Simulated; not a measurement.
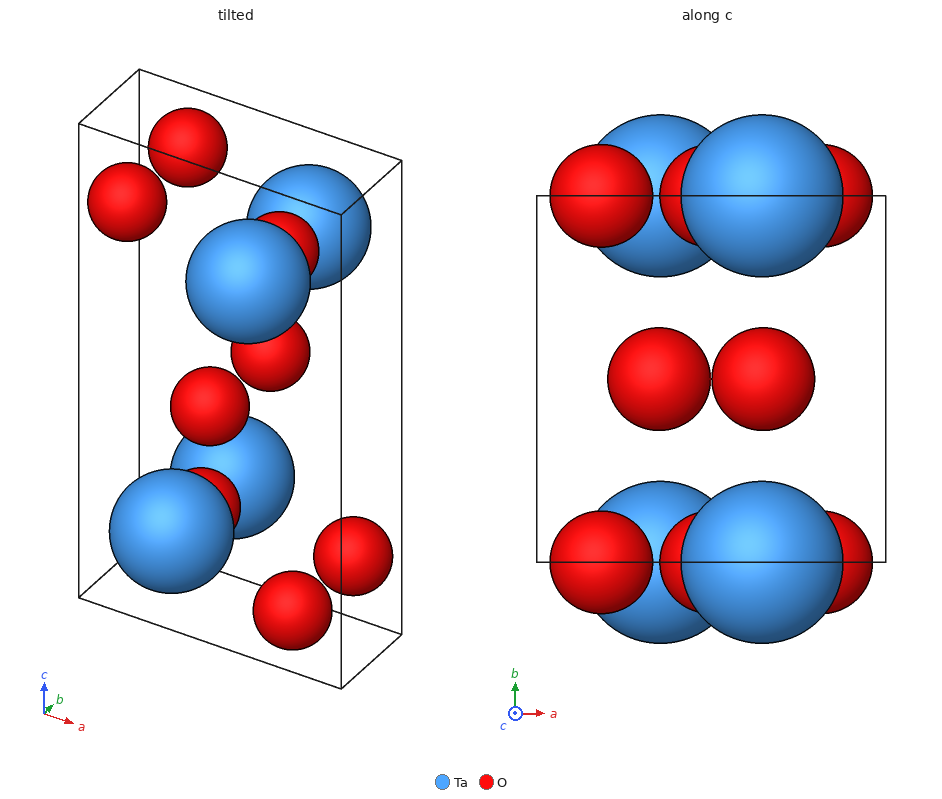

Shown here is a spheres-only view of the crystal, taken slightly off an axis and along the c axis. The frame is the simulation cell; atoms at its boundary are shown with their periodic copies.

The program read this input:
```yaml
crystal:
  lattice:
    - [3.8377679959, 0.0, -0.0294281257]
    - [0.0, 3.8579101176, 0.0]
    - [-1.868782301, 0.0, 6.3361895325]
  atoms:
    - { symbol: Ta, position: [0.6456676884, 0.0, 0.7914242706] }
    - { symbol: Ta, position: [0.3543323116, 0.0, 0.2085757294] }
    - { symbol: O, position: [0.6492941207, 0.5, 0.7988981407] }
    - { symbol: O, position: [0.3507058793, 0.5, 0.2011018593] }
    - { symbol: O, position: [0.1850583547, 0.0, 0.8702266246] }
    - { symbol: O, position: [0.8149416453, 0.0, 0.1297733754] }
    - { symbol: O, position: [0.5, 0.0, 0.5] }
basis:
  ecutwfc: 500
kpoints:
  mp_grid: { grid: [6, 6, 4] }
hamiltonian:
  xc: r2scan
scf:
  occupations: { method: gaussian, width: 0.05 }
output:
  forces: true
  stress: true
  eigenvalues: true
```
Run as:
```sh
dft run input.yaml --threads 2 --pin off --max-ram 5120MiB --backend cpu --events-out ev --progress --plain --runs-dir out
```

Method used: unnamed code, DFT r2SCAN, scalar-relativistic, plane waves, PAW. It ran with E_cut = 500 eV, a 6×6×4 sampling of the Brillouin zone, Gaussian smearing of 0.05 eV, no spin polarisation.

### Is the electronic structure metallic or gapped?

A semiconductor at this level, with a gap of 2.68 eV on the k-mesh (the true edges may lie between mesh points, so the gap can be somewhat smaller).

### What is the computed pressure?

The computed pressure is 7.9 GPa (compressed: it would expand). The stress isn't hydrostatic: its largest component is 18.7 GPa in size.

The structure was taken from a structure listed in the Materials Project. The cell was then strained or its atoms displaced on purpose. It was the input of a calculation with the program.

At this level of theory the run's own cell isn't at rest (compressed, at 8 GPa and forces up to 1.4 eV/Å), so its distances can differ from those at equilibrium, the more so the softer the solid.

Cost: the r2SCAN single point behind this (7 atoms in its input) needed 6.9 s (wall time) on 2 threads of Intel Xeon 6975P-C (Granite Rapids), with a peak memory of 0.69 GiB. The host was shared, and the program was a development build.
